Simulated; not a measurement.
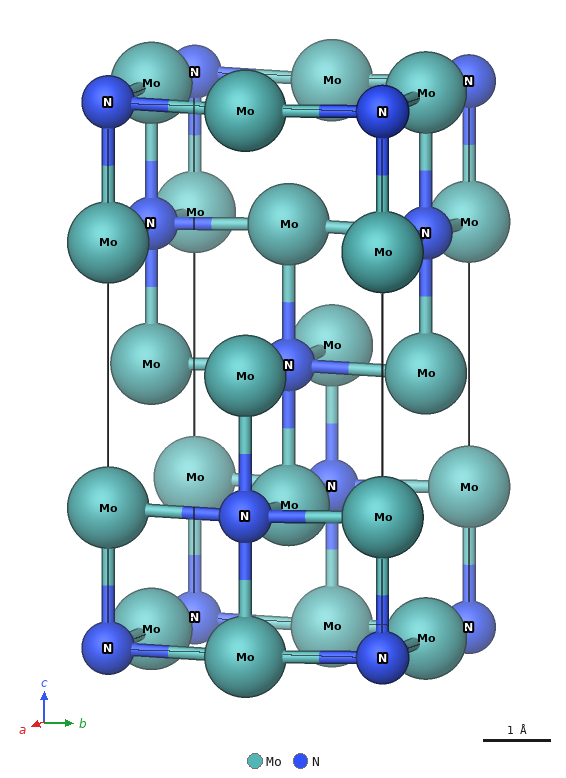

The image is a ball-and-stick drawing of a crystal, viewed slightly off an axis. The conventional unit cell is outlined; an atom on or near a face, edge or corner is repeated at each equivalent position.

### What composition does the cell have?

Mo2N. The cell holds 8 Mo, 4 N, counting shared atoms by their share.

### Give the space group.

I4_1/amd (No. 141), with Mo on 8e and N on 4a.

### What are the neighbours of Mo?

Three N in a T-shaped arrangement at about 2.1 Å. Some metal-metal contacts may not be counted.

### How far does the bonding extend?

The bonds build a three-dimensional framework.

Its origin is a structure based on an entry of the Crystallography Open Database. It was relaxed at fixed volume with the program, DFT PBE, scalar-relativistic, plane waves, PAW.

At this level of theory the cell isn't at rest (stretched, at -15 GPa), so its distances can differ from those at equilibrium, the more so the softer the solid.

The PBE fixed-volume relaxation behind this (6 atoms in its input) needed 2.1 min of wall time on one thread of Arm Neoverse V1, with a peak memory of 0.62 GiB. The host was shared, and the program was a development build.
